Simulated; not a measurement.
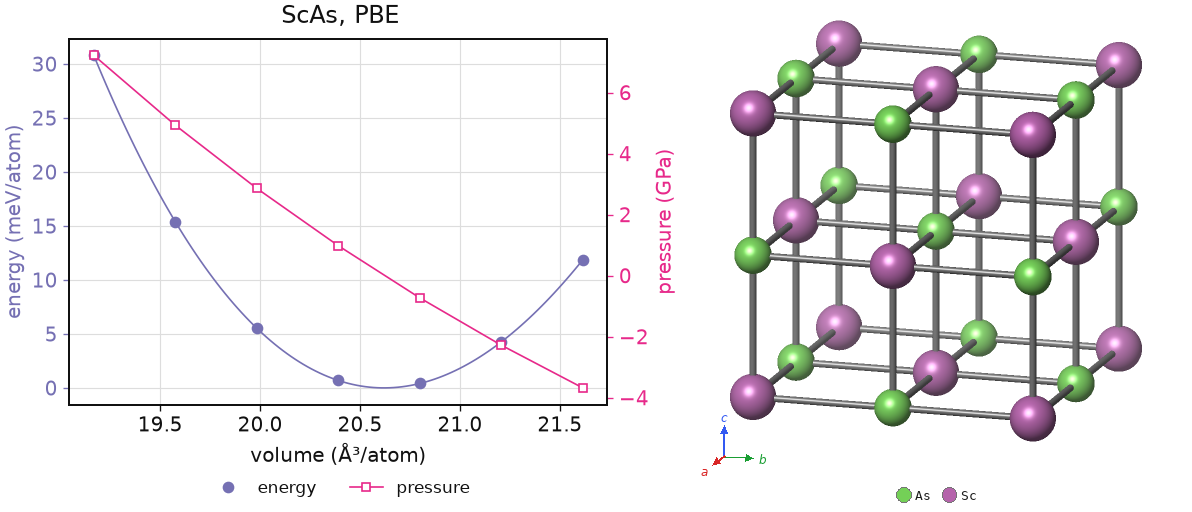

The figure shows the energy and pressure against volume for ScAs, space group Fm-3m (No. 225). The conventional cell is drawn beside the plot.

Cell as given: a = 3.864 Å, b = 3.864 Å, c = 3.864 Å, α = 60.00°, β = 60.00°, γ = 60.00°; 2 atoms.

Computed with an electronic-structure code: all-electron LAPW DFT, no spin polarisation; energies at scaled volumes of the given cell, shape and fractions fixed, counted from the fit's minimum, third-order Birch-Murnaghan fit. Level: PBE.

k mesh 8×8×8; occupations Fermi–Dirac; smearing width 0.05 eV; potentials all electron LAPW, scalar relativistic; program settings basis error eV/atom 0.0005.

What equilibrium volume and bulk modulus follow from the curve?

A third-order Birch–Murnaghan fit gives V0 = 20.62 Å³/atom, B0 = 85.6 GPa and B′ = 3.9.

What does the pressure do across the range?

It falls from 7.22 GPa at volume 19.17 Å³/atom to −3.68 GPa at 21.61 Å³/atom, and changes sign near 20.62 Å³/atom.

Run time: a run of the PBE equation of state behind this (2 atoms in its input) took 44 s on one thread of Arm Neoverse V2. The host was shared, so the time is rough. The program was a development build.
